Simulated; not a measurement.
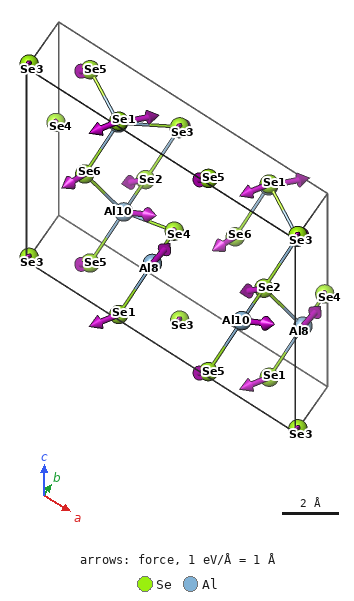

Starting geometry of a crystal of Al₂Se₃ (set up in Cc) with the computed forces as purple arrows. Style: ball-and-stick. Shown: the conventional cell (2 times the calculation's cell), slightly off an axis. Lengths and directions refer to the drawn axes.

The start goes back to a measured structure.

Method: DFT, PAW plane waves, PBE. (plane-wave cutoff 420 eV; k-point mesh 4 × 4 × 3; occupations fermi dirac; smearing width 0.0266 eV; no spin polarisation; cell and atoms relaxed; at most 60 steps)

### Is this structure relaxed? If not, where do the atoms go?

It isn't relaxed: the largest force vector, on Al atoms, is 1.63 eV/Å. The final displacements follow the starting forces only in part (cosine between the two patterns 0.63). The largest moves relative to the cell, 0.35 Å, are those of Se atoms. By element the largest moves are Se 0.35 Å, Al 0.12 Å. The volume changes by −20.5 %, with a 11.578 → 10.603 Å (−8.4 %), b 6.671 → 6.184 Å (−7.3 %), c 7.256 → 6.691 Å (−7.8 %), β 121.1° → 119.6°. Among the contacts that change: Se–Se 3.854 → 3.116 Å, Se–Se 3.859 → 3.133 Å, Se–Se 3.851 → 3.160 Å, Se–Se 3.821 → 3.184 Å. Bond angles that change, for instance: Al–Se–Al 108.4° → 95.2°, Se–Al–Se 108.4° → 95.6°, Se–Al–Se 110.0° → 122.6°. The space group stays Cc (No. 9). Over 10 accepted moves (11 points after the start) the energy rises by 233 meV per atom. With the target pressure of 20 GPa, the enthalpy E + pV changes by −382 meV per atom. The largest force component goes from 1.2 to 0.0048 eV/Å. Pressure: 6.11 GPa at the start and 20.00 GPa at the end. The SCF was repeated once at an unchanged geometry on a basis and grid sized afresh for the cell, which shifted the energy by 0.3 meV per atom at most. Cost: 88 s on 2 threads of Intel(R) Xeon(R) Platinum 8488C (Sapphire Rapids), with other jobs on the host, peak memory 0.68 GiB.
